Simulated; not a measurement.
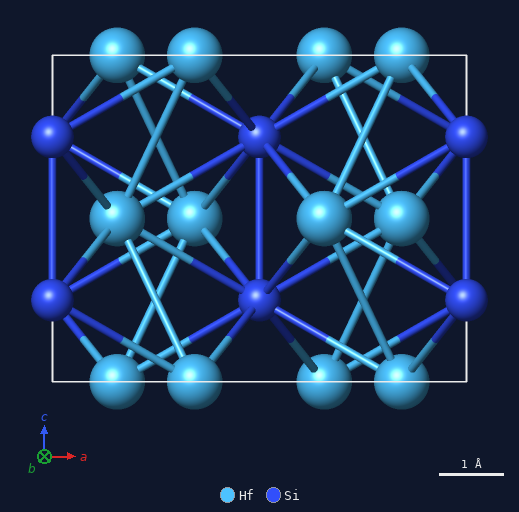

This is the input geometry for a relaxation of solid Hf₂Si (set up in I4/mcm). A ball-and-stick model of the conventional cell (2 times the calculation's cell), seen along the b axis. Lengths and directions refer to the drawn axes.

All numbers below come from an electronic-structure code, DFT PBEsol, scalar-relativistic, plane waves, PAW.

Input
```yaml
crystal:
  lattice:
    - [-3.275352224, 3.275352224, 2.582823393]
    - [3.275352224, -3.275352224, 2.582823393]
    - [3.275352224, 3.275352224, -2.582823393]
  atoms:
    - { symbol: Hf, position: [0.84351362, 0.65648638, 0.5] }
    - { symbol: Hf, position: [0.34351362, 0.84351362, 0.18702724] }
    - { symbol: Hf, position: [0.15648638, 0.34351362, 0.5] }
    - { symbol: Hf, position: [0.65648638, 0.15648638, 0.81297276] }
    - { symbol: Si, position: [0.75, 0.75, 0.0] }
    - { symbol: Si, position: [0.25, 0.25, 0.0] }
basis:
  ecutwfc: 420
kpoints:
  mp_grid: { grid: [10, 10, 10] }
hamiltonian:
  xc: pbesol
scf:
  occupations: { method: gaussian, width: 0.1 }
output:
  forces: true
  stress: true
  eigenvalues: true
relax:
  adjacent_minimum: "off"
  f_tol: 0.005
  max_steps: 80
  cell: { stress_tol: 0.05 }
```

Run as
```bash
dft run input.yaml --threads 2 --pin off --max-ram 5120MiB --backend cpu --events-out ev --progress --plain --runs-dir out
```

> What does the optimiser find from here?

No atom moves by more than 0.005 Å relative to the cell. Cell: a = b 6.551 → 6.511 Å (−0.6 %), c 5.166 → 5.143 Å (−0.4 %). Volume −1.6 %. Some distances before and after: Hf1–Hf2 3.497 → 3.474 Å, Hf1–Hf3 3.110 → 3.092 Å, Hf1–Si5 2.790 → 2.773 Å, Hf1–Hf2 (another image) 3.298 → 3.283 Å. The space group stays I4/mcm (No. 140). Over 3 accepted moves (5 points after the start) the energy falls by 2.4 meV per atom. Largest force component: 0.031 eV/Å at the start, under 0.0001 eV/Å at the end. The pressure goes from −2.40 to 0.00 GPa. The line search rejected the trial step at point 1 of the run, counted from 0. At 1 point the geometry stayed and the basis and grid were re-selected for the new cell (energy shift of 0.1 meV per atom at most each time). The run took 5 min on 2 threads of AMD EPYC (Zen 3), with other jobs on the host, peak memory 0.84 GiB.

History of the run:

```json
{"step": "0", "E − E(0), meV/atom": "0.00", "largest force component, eV/Å": "0.0310", "pressure, GPa": "-2.40", "volume, Å³/atom": "18.472", "note": ""}
{"step": "1", "E − E(0), meV/atom": "5.18", "largest force component, eV/Å": "0.0318", "pressure, GPa": "4.65", "volume, Å³/atom": "17.636", "note": "rejected"}
{"step": "2", "E − E(0), meV/atom": "-2.42", "largest force component, eV/Å": "0.0145", "pressure, GPa": "-0.10", "volume, Å³/atom": "18.181", "note": ""}
{"step": "3", "E − E(0), meV/atom": "-2.43", "largest force component, eV/Å": "0.0102", "pressure, GPa": "0.02", "volume, Å³/atom": "18.165", "note": ""}
{"step": "4", "E − E(0), meV/atom": "-2.44", "largest force component, eV/Å": "0.0001", "pressure, GPa": "0.00", "volume, Å³/atom": "18.168", "note": ""}
{"step": "5", "E − E(0), meV/atom": "-2.36", "largest force component, eV/Å": "0.0000", "pressure, GPa": "0.00", "volume, Å³/atom": "18.168", "note": "same geometry, new basis"}
```
